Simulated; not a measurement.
Phonon calculation of ZrSe2

- system: ZrSe2 (P-3m1, 6 atoms in the cell)
- method: DFT PBEsol+D3(BJ), scalar-relativistic, plane waves, PAW, PAW set soft_1

The structure derives from an entry of the Crystallography Open Database. The run did not end well. Figures and captions count atoms from 1; the log counts them from 0 in places.

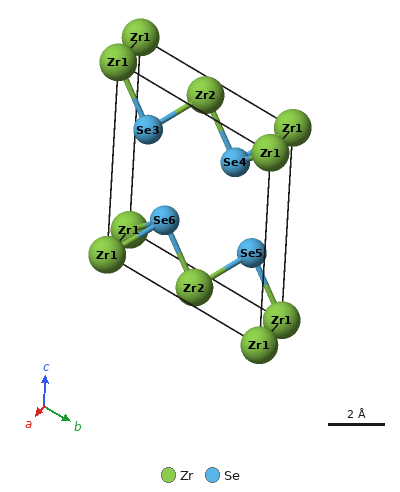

*The structure (ball-and-stick view of the cell of the calculation, seen slightly off an axis; atoms are numbered from 1 in the order of the input). An atom can appear more than once, as a periodic image.*

Near neighbours in the periodic cell (some may lie outside the picture): Zr has 6 Se at 2.66 Å; Se has 3 Zr at 2.66 Å.

Input file
```yaml
crystal:
  lattice:
    - [-3.6622635945, 0.0, 0.0]
    - [0.0, 6.3432266164, 0.0]
    - [1.8311317973, -3.1716133082, -5.8381467181]
  atoms:
    - { symbol: Zr, position: [0.0, 0.0, 0.0] }
    - { symbol: Zr, position: [0.5, 0.5, 0.0] }
    - { symbol: Se, position: [0.8624181028, 0.1957514361, 0.7248362056] }
    - { symbol: Se, position: [0.3624181028, 0.6957514361, 0.7248362056] }
    - { symbol: Se, position: [0.1375818972, 0.8042485639, 0.2751637944] }
    - { symbol: Se, position: [0.6375818972, 0.3042485639, 0.2751637944] }
basis:
  ecutwfc: 420
kpoints:
  mp_grid: { grid: [12, 12, 12] }
hamiltonian:
  xc: pbesol
  pseudopotentials: { kind: paw, paw: { folder: soft_1 } }
  dispersion: d3bj
scf:
  occupations: { method: gaussian, width: 0.15 }
output:
  eigenvalues: true
phonons:
  method: fd
  supercell: [1, 1, 1]
  amplitude: 0.02
  eigenvectors: true
  dielectric: false
```

Machine: 2 threads of Arm Neoverse N1, 98 GiB of memory available, shared host.

Launched with:
```bash
dft run input.yaml --threads 2 --pin off --max-ram 4096MiB --backend cpu --events-out ev --progress --plain --runs-dir out
```

What the program printed
```
Warning: [file] the record states the generating functional pbe (its physics header spells it `PBE`), which answers neither for hamiltonian.xc's functional nor for the pbesol family's — results may be inconsistent (PPs are generated against a specific XC)
Warning: [file] the record states the generating functional pbe (its physics header spells it `PBE`), which answers neither for hamiltonian.xc's functional nor for the pbesol family's — results may be inconsistent (PPs are generated against a specific XC)
Engine: dft, aarch64-unknown-linux-gnu
Pseudopotentials: kind: paw
Pseudopotential: Zr, paw, valence charge 12, recommended cutoff 420 eV (normal), [file]
Pseudopotential: Se, paw, valence charge 16, recommended cutoff 420 eV (normal), [file]
Functional definition: PBEsol
  exchange = pbesol_x
  correlation = pbesol_c
Crystal: 6 atoms, lattice volume = 135.623 Å³
Basis set: ecut = 420 eV, 2659 PW (Γ), exchange–correlation on 50×90×96 points (8 copies of the dense FFT grid, shifted against one another)
Bands: 53, of which v1, the nominal top of the filled ones, is band 44 counted from 1 (43 counted from 0)
Symmetry: 8 space group operations
k-points: 476 of 1728
Non-local potential: Zr, projectors of the file, l = 0: 3, l = 1: 2, l = 2: 2, l = 3: 1
Non-local potential: Se, projectors of the file, l = 0: 2, l = 1: 2, l = 2: 3, l = 3: 1
PAW form: soft (Blöchl's): semilocal exchange-correlation on the pseudo side does not see the compensation charge
PAW frozen core: Zr, regenerated for the run's functional, and the local potential with it (the file was generated under x = pbe(κ = 0.804, μ = 0.2195149727645171), c = pbe(β = 0.06672455060314922))
PAW frozen core: Se, regenerated for the run's functional, and the local potential with it (the file was generated under x = pbe(κ = 0.804, μ = 0.2195149727645171), c = pbe(β = 0.06672455060314922))
PAW one-centre angular grid: Zr, 590 points (default); XC on 64 Gauss nodes
PAW one-centre angular grid: Se, 590 points (default); XC on 64 Gauss nodes
Initial density: superposition of atomic densities (chi_scale 0.1, normalization cell, long waves kept (reshape's long-wave potential 0.05 eV rms))
Initial wavefunctions: pseudopotential atomic-orbital guess
Functional: x = pbesol(κ = 0.804, μ = 0.12345679012345678), c = pbesol(β = 0.046)
SCF iter   1: F=—  HF=-29972.508150 eV  |F-HF|=—  |Δ(HF+E_count)|=         —  Δρ=9.86e-2  dr2=5.41e1  ethr=3.10e-3  ⟨swp⟩=5.9  Hψ=95450  notcnv=0
preconditioner: auto → Kerker (q_TF=auto, 2.539 Å⁻¹)  [metal: Δε(μ)=0.006 eV  Ē_g=7.065 eV  σ=0.150 eV  W_gap=0.02  n_scr=38 (ndim 8)  ℏωp=18.0 eV  f_vac=0.003  D(μ)=3.17/eV (n_scr^D=20)]
SCF iter   2: F=—  HF=-29967.894366 eV  |F-HF|=—  |Δ(HF+E_count)|=    4.61e0  Δρ=5.69e-2  dr2=2.06e1  ethr=3.10e-3  ⟨swp⟩=3.0  Hψ=37739  notcnv=0  defer=1414
SCF iter   3: F=—  HF=-29964.845537 eV  |F-HF|=—  |Δ(HF+E_count)|=    3.05e0  Δρ=1.24e-2  dr2=1.03e0  ethr=3.10e-3  ⟨swp⟩=4.1  Hψ=51733  notcnv=0  defer=1413
SCF iter   4: F=—  HF=-29964.663325 eV  |F-HF|=—  |Δ(HF+E_count)|=   1.82e-1  Δρ=6.62e-3  dr2=1.48e-1  ethr=1.17e-3  ⟨swp⟩=3.0  Hψ=51632  notcnv=0  defer=1416
SCF iter   5: F=—  HF=-29964.629017 eV  |F-HF|=—  |Δ(HF+E_count)|=   3.43e-2  Δρ=2.53e-3  dr2=1.24e-2  ethr=1.68e-4  ⟨swp⟩=2.0  Hψ=29767  notcnv=0  defer=1416
SCF iter   6: F=—  HF=-29964.629742 eV  |F-HF|=—  |Δ(HF+E_count)|=   7.25e-4  Δρ=1.01e-3  dr2=1.89e-3  ethr=1.41e-5  ⟨swp⟩=2.0  Hψ=42011  notcnv=0  defer=1416
SCF iter   7: F=—  HF=-29964.630067 eV  |F-HF|=—  |Δ(HF+E_count)|=   3.25e-4  Δρ=3.12e-4  dr2=1.77e-4  ethr=2.15e-6  ⟨swp⟩=2.0  Hψ=31561  notcnv=0  defer=1416
SCF iter   8: F=—  HF=-29964.630122 eV  |F-HF|=—  |Δ(HF+E_count)|=   5.48e-5  Δρ=1.17e-4  dr2=3.23e-5  ethr=2.01e-7  ⟨swp⟩=2.0  Hψ=28721  notcnv=0  defer=1416
SCF iter   9: F=—  HF=-29964.630129 eV  |F-HF|=—  |Δ(HF+E_count)|=   7.20e-6  Δρ=3.78e-5  dr2=1.28e-6  ethr=3.68e-8  ⟨swp⟩=2.1  Hψ=30522  notcnv=0  defer=1416
SCF iter  10: F=—  HF=-29964.630130 eV  |F-HF|=—  |Δ(HF+E_count)|=   5.46e-7  Δρ=9.59e-6  dr2=1.44e-7  ethr=1.46e-9  ⟨swp⟩=2.0  Hψ=34474  notcnv=0  defer=1417
SCF iter  11: F=—  HF=-29964.630130 eV  |F-HF|=—  |Δ(HF+E_count)|=   6.71e-8  Δρ=2.82e-6  dr2=1.23e-8  ethr=1.64e-10  ⟨swp⟩=2.0  Hψ=32621  notcnv=0  defer=1417
SCF iter  12: F=-29964.630130 eV  HF=-29964.630130 eV  |F-HF|=5.68e-10  |Δ(HF+E_count)|=   1.64e-9  Δρ=5.78e-7  dr2=5.35e-10  ethr=1.14e-12  ⟨swp⟩=10.1  Hψ=136790  notcnv=0
SCF 1 converged in 12 iterations: F = -29964.630130 eV  dr2 = 5.35e-10
  greatest PAW one-centre occupation: 1.000 electrons in one spin orbital (limit 2), on the Se atom at site 5 (counted from 0), in its partial waves of l = 2
Symmetry: 2 space group operations
k-points: 476 of 1728 (time reversal used)
Initial density: handed on by an earlier stage of this run
Initial wavefunctions: those handed on with the density
iter 1 solved again at ethr=3.54e-6 eV; its pass at ethr=3.10e-3 eV (dr2=3.11e-3 eV) is discarded
SCF iter   1: F=—  HF=-29964.628896 eV  |F-HF|=—  |Δ(HF+E_count)|=         —  Δρ=1.18e-3  dr2=3.01e-3  ethr=3.54e-6  ⟨swp⟩=2.0  Hψ=101189  notcnv=0  defer=1426
preconditioner: auto → Kerker (q_TF=auto, 2.539 Å⁻¹)  [metal: Δε(μ)=0.001 eV  Ē_g=8.017 eV  σ=0.150 eV  W_gap=0.00  n_scr=38 (ndim 8)  ℏωp=18.0 eV  f_vac=0.015  D(μ)=0.73/eV (n_scr^D=0)]
SCF iter   2: F=—  HF=-29964.628364 eV  |F-HF|=—  |Δ(HF+E_count)|=   5.31e-4  Δρ=6.70e-4  dr2=1.24e-3  ethr=3.42e-6  ⟨swp⟩=1.0  Hψ=23789  notcnv=0  defer=1426
SCF iter   3: F=—  HF=-29964.628030 eV  |F-HF|=—  |Δ(HF+E_count)|=   3.34e-4  Δρ=1.19e-4  dr2=4.21e-5  ethr=1.41e-6  ⟨swp⟩=2.0  Hψ=32401  notcnv=0  defer=1426
SCF iter   4: F=—  HF=-29964.628024 eV  |F-HF|=—  |Δ(HF+E_count)|=   6.16e-6  Δρ=4.21e-5  dr2=7.35e-6  ethr=4.78e-8  ⟨swp⟩=2.0  Hψ=39098  notcnv=0  defer=1426
SCF iter   5: F=—  HF=-29964.628016 eV  |F-HF|=—  |Δ(HF+E_count)|=   8.33e-6  Δρ=2.14e-5  dr2=1.77e-6  ethr=8.35e-9  ⟨swp⟩=2.0  Hψ=43793  notcnv=0  defer=1426
SCF iter   6: F=—  HF=-29964.628016 eV  |F-HF|=—  |Δ(HF+E_count)|=   1.56e-7  Δρ=1.05e-5  dr2=1.59e-7  ethr=2.01e-9  ⟨swp⟩=3.0  Hψ=44058  notcnv=0  defer=1426
SCF iter   7: F=—  HF=-29964.628016 eV  |F-HF|=—  |Δ(HF+E_count)|=   6.22e-9  Δρ=3.04e-6  dr2=1.50e-8  ethr=1.80e-10  ⟨swp⟩=2.0  Hψ=30165  notcnv=0  defer=1426
SCF iter   8: F=—  HF=-29964.628016 eV  |F-HF|=—  |Δ(HF+E_count)|=   4.58e-9  Δρ=1.27e-6  dr2=4.79e-9  ethr=1.70e-11  ⟨swp⟩=3.0  Hψ=44304  notcnv=0  defer=1426
SCF iter   9: F=—  HF=-29964.628016 eV  |F-HF|=—  |Δ(HF+E_count)|=  1.86e-10  Δρ=6.17e-7  dr2=1.17e-9  ethr=5.44e-12  ⟨swp⟩=2.0  Hψ=43799  notcnv=0  defer=1426
SCF iter  10: F=—  HF=-29964.628016 eV  |F-HF|=—  |Δ(HF+E_count)|=  3.89e-10  Δρ=3.05e-7  dr2=3.11e-10  ethr=1.33e-12  ⟨swp⟩=2.0  Hψ=43795  notcnv=0  defer=1426
SCF iter  11: F=-29964.628016 eV  HF=-29964.628016 eV  |F-HF|=4.00e-11  |Δ(HF+E_count)|=  1.46e-11  Δρ=1.29e-7  dr2=6.73e-11  ethr=1.00e-12  ⟨swp⟩=4.1  Hψ=89207  notcnv=0
SCF 2 converged in 11 iterations: F = -29964.628016 eV  dr2 = 6.73e-11
  greatest PAW one-centre occupation: 1.000 electrons in one spin orbital (limit 2), on the Se atom at site 2 (counted from 0), in its partial waves of l = 2
Symmetry: 1 space group operations
k-points: 868 of 1728 (time reversal used)
iter 1 solved again at ethr=2.58e-6 eV; its pass at ethr=3.10e-3 eV (dr2=2.27e-3 eV) is discarded
SCF iter   1: F=—  HF=-29964.629387 eV  |F-HF|=—  |Δ(HF+E_count)|=         —  Δρ=1.20e-3  dr2=2.20e-3  ethr=2.58e-6  ⟨swp⟩=2.0  Hψ=195434  notcnv=0  defer=2584
preconditioner: auto → Kerker (q_TF=auto, 2.539 Å⁻¹)  [metal: Δε(μ)=0.002 eV  Ē_g=8.017 eV  σ=0.150 eV  W_gap=0.01  n_scr=38 (ndim 8)  ℏωp=18.0 eV  f_vac=0.015  D(μ)=0.73/eV (n_scr^D=0)]
SCF iter   2: F=—  HF=-29964.628942 eV  |F-HF|=—  |Δ(HF+E_count)|=   4.45e-4  Δρ=6.69e-4  dr2=8.10e-4  ethr=2.50e-6  ⟨swp⟩=1.0  Hψ=43376  notcnv=0  defer=2584
SCF iter   3: F=—  HF=-29964.628706 eV  |F-HF|=—  |Δ(HF+E_count)|=   2.36e-4  Δρ=9.06e-5  dr2=1.69e-5  ethr=9.20e-7  ⟨swp⟩=2.0  Hψ=61383  notcnv=0  defer=2584
SCF iter   4: F=—  HF=-29964.628704 eV  |F-HF|=—  |Δ(HF+E_count)|=   1.89e-6  Δρ=4.10e-5  dr2=4.22e-6  ethr=1.93e-8  ⟨swp⟩=2.0  Hψ=80040  notcnv=0  defer=2584
SCF iter   5: F=—  HF=-29964.628698 eV  |F-HF|=—  |Δ(HF+E_count)|=   6.14e-6  Δρ=1.53e-5  dr2=1.14e-6  ethr=4.79e-9  ⟨swp⟩=2.0  Hψ=79840  notcnv=0  defer=2584
SCF iter   6: F=—  HF=-29964.628697 eV  |F-HF|=—  |Δ(HF+E_count)|=   1.42e-7  Δρ=8.41e-6  dr2=1.79e-7  ethr=1.30e-9  ⟨swp⟩=2.0  Hψ=53866  notcnv=0  defer=2584
SCF iter   7: F=—  HF=-29964.628697 eV  |F-HF|=—  |Δ(HF+E_count)|=   8.96e-9  Δρ=2.93e-6  dr2=1.83e-8  ethr=2.03e-10  ⟨swp⟩=2.0  Hψ=55441  notcnv=0  defer=2584
SCF iter   8: F=—  HF=-29964.628697 eV  |F-HF|=—  |Δ(HF+E_count)|=   3.58e-9  Δρ=1.26e-6  dr2=4.66e-9  ethr=2.08e-11  ⟨swp⟩=2.0  Hψ=79871  notcnv=0  defer=2584
SCF iter   9: F=—  HF=-29964.628697 eV  |F-HF|=—  |Δ(HF+E_count)|=  2.55e-10  Δρ=6.36e-7  dr2=1.17e-9  ethr=5.30e-12  ⟨swp⟩=2.0  Hψ=79864  notcnv=0  defer=2584
```

What the run reported

| quantity | value |
| --- | --- |
| outcome | stopped at the time limit |
| space group (tolerance 0.01 Å) | P-3m1 (164) |
| wall time | 17 min (CPU time 34 min) |
| peak memory | 4 GiB |

Diagnosis

The run was cut off by its time limit, so the output is incomplete. The program warns: the PAW datasets were made with another functional.
